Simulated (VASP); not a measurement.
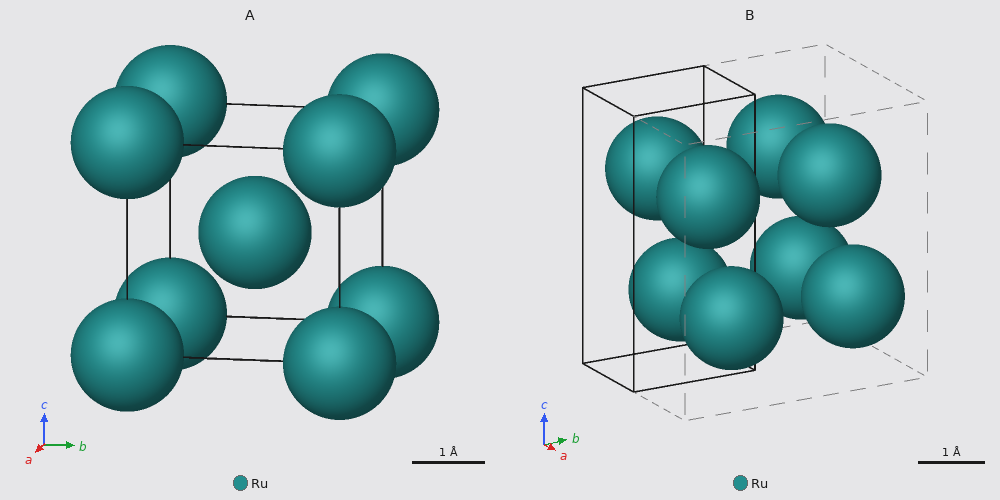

Two structures of Ru, each relaxed (cell and atoms) at zero pressure; conventional cells in solid outline, small ones repeated, each panel with its own scale. Alike in all runs: VASP 6.6.1; functional PBEsol; VASP's PAW PBE potentials, release 64 (Ru); cutoff 580 eV; occupations gaussian, width 0.1 eV; no spin polarisation; no spin-orbit coupling.

Give the type and space group of each panel.

Answer. A: body-centred cubic (W type), Im-3m; B: hexagonal close-packed (Mg type), P6₃/mmc.

Rank them by energy, lowest first.

Answer. B, then A (+666 meV/atom), static energies at zero smearing.

Collect the results in a table.

Answer.
| panel | space group | E − E(lowest) (meV/atom) | volume (Å³/atom) |
| --- | --- | --- | --- |
| B | P6₃/mmc | 0 | 13.2 |
| A | Im-3m | 666 | 13.7 |

The starts are database entries or structure types tried for this composition, and the most stable form need not be among them.

Of two timed runs behind this (PBEsol cell relaxation), the shorter took 29 s of wall time and the longer 1.9 min, on one MPI rank of Intel Xeon 6975P-C (Granite Rapids) or Intel Xeon Platinum 8488C (Sapphire Rapids). Launch command: `mpirun -np 1 vasp_std > vasp.out`. The hosts were shared with other jobs, which can slow a run.
